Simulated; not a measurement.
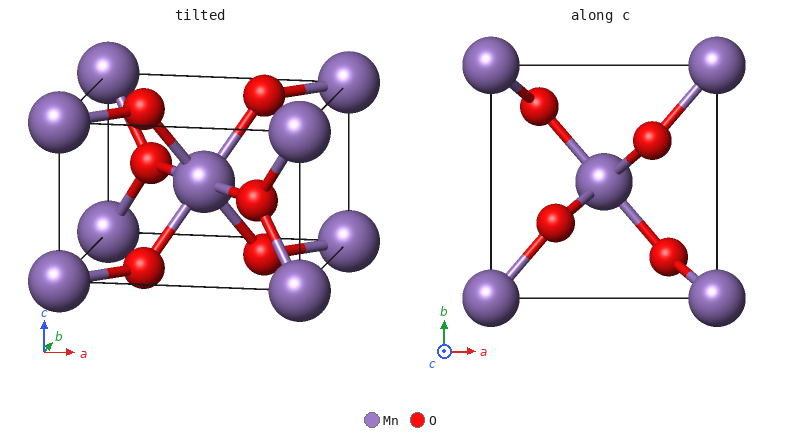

The crystal in a ball-and-stick representation, seen slightly off an axis and along the c axis. Atoms at the boundary of the conventional unit cell (the box) are drawn once for each face, edge or corner they touch.

Cell constants: a = 4.576 Å, b = 4.715 Å, c = 3.025 Å, α = 90.00°, β = 90.00°, γ = 90.00°.

Counted as bonded: Mn–O up to 2.50 Å (cut-off distances).

> What is the formula unit?

MnO2. The cell holds 2 Mn, 4 O, counting shared atoms by their share.

> State the space group and its number.

Pnnm (No. 58), with Mn on 2a and O on 4g.

> What is Mn bonded to?

Each Mn has six O in a distorted octahedral arrangement at about 2.0 Å. Some metal-metal contacts may not be counted.

> How many neighbours does O have, and of what kind?

Each O has three Mn at about 2.0 Å.

> How far does the bonding extend?

The bonds build a three-dimensional framework.

The structure comes from a structure listed in the Materials Project. Earlier steps of the study may have refined or changed the cell and positions. An electronic-structure calculation with the program was run on it.

At this level of theory the cell isn't at rest (stretched, at -26 GPa), so its distances can differ from those at equilibrium, the more so the softer the solid.

The PBE single point behind this (6 atoms in its input) took 2.2 min (wall time) on one thread of Arm Neoverse V1, with a peak memory of 0.93 GiB. Launch command: `dft run input.yaml --threads 1 --pin off --max-ram 2560MiB --backend cpu --events-out ev --progress --plain --runs-dir out`. The host was shared, so the time is rough. The program was a development build.
